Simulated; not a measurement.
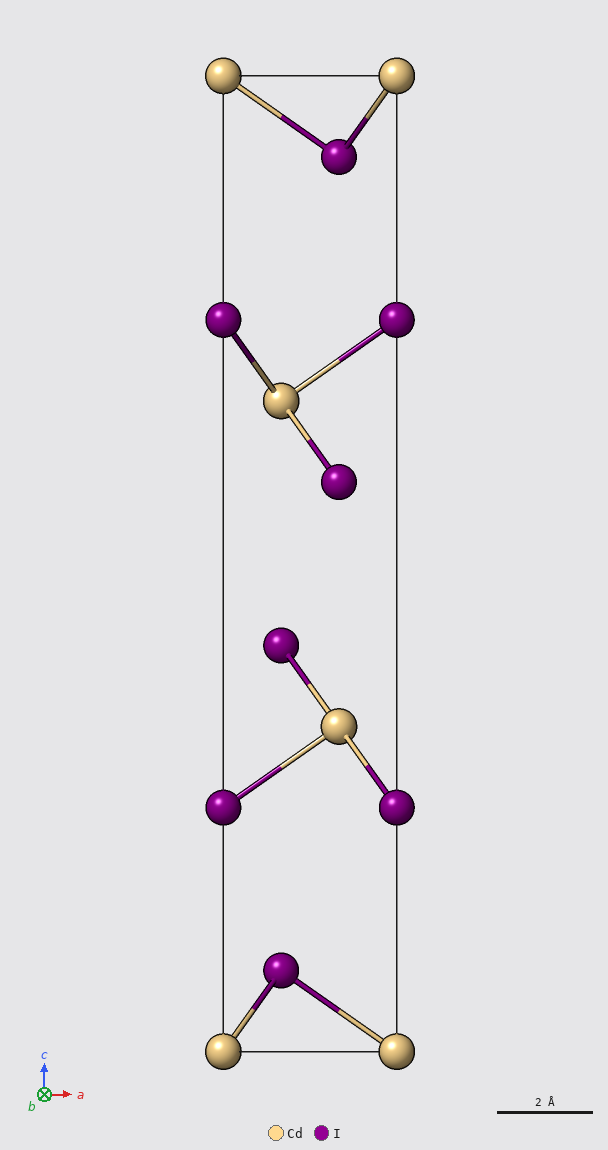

This ball-and-stick model is shown along the b axis. The edges of the conventional unit cell are marked.

Unit-cell dimensions: a = 4.25 Å, b = 4.25 Å, c = 20.69 Å, α = 90.00°, β = 90.00°, γ = 120.00°.

The composition is CdI$_{2}$.

Question: Give the coordination environment of I.

Answer: Three Cd in a trigonal pyramidal arrangement at about 3.0 Å.

Question: What is the topology of the bonding, in broad terms?

Answer: The contacts within bonding distance build CdI2 layers parallel to (001).

The structure was taken from a structure listed in the Materials Project. Earlier steps of the study may have refined or changed the cell and positions. A calculation with the program used it as input.

The r2SCAN0 single point behind this (9 atoms in its input) needed 4.1 min of wall time on one NVIDIA H100 GPU, with 2 threads of AMD EPYC 7R13 (Zen 3). The host was shared with other jobs. The program was a development build.
